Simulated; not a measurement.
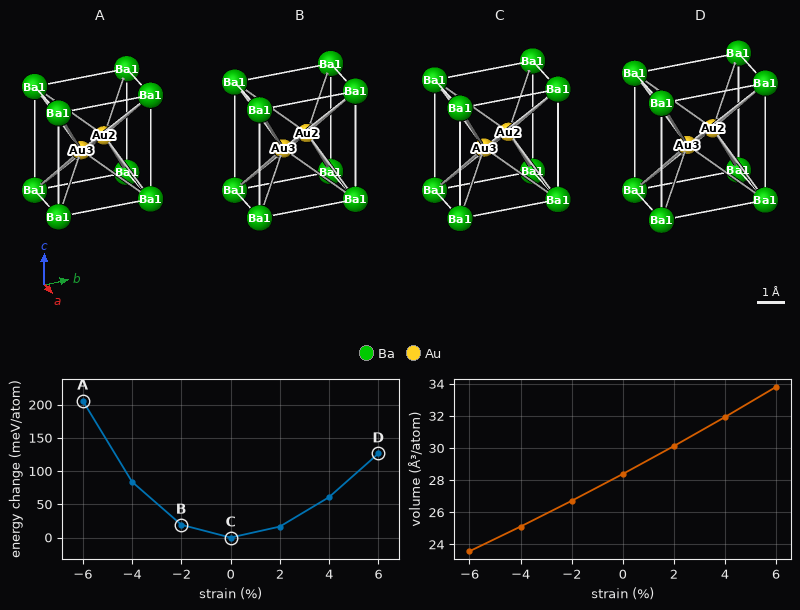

Members of a series of calculations on solid BaAu2 (set up in P6/mmm), marked on the first curve. The picture is a ball-and-stick view of the cell of the calculation, seen slightly off an axis.

Computed with DFT r2SCAN, scalar-relativistic, plane waves, PAW. (plane-wave cutoff 500 eV; k-point mesh 12 × 12 × 12; occupations gaussian; smearing width 0.1 eV; no spin polarisation)

### Describe the series.

Equal strain along all axes, cell held, atoms relaxed. A (strain −6.0 %): energy change 206 meV/atom, volume 23.58 Å³ per atom. B (strain −2.0 %): energy change 19.3 meV/atom, volume 26.72 Å³ per atom. C (strain 0.0 %): energy change 0.0 meV/atom, volume 28.39 Å³ per atom. D (strain 6.0 %): energy change 127 meV/atom, volume 33.81 Å³ per atom. The rest compares A with D. Cell: a = b 4.548 → 5.128 Å (+12.8 %), c 3.950 → 4.454 Å (+12.8 %). Volume +43.4 %. Some distances before and after: Au–Ba 3.285 → 3.705 Å, Au–Au 2.626 → 2.961 Å.

Run times: 7 of the runs behind this (r2SCAN single point; inputs of 3 atoms) needed 72 s to 1.8 min of wall time each (median 86 s), on one thread of Arm Neoverse N1. The hosts were shared, so the times are rough. The program was a development build.
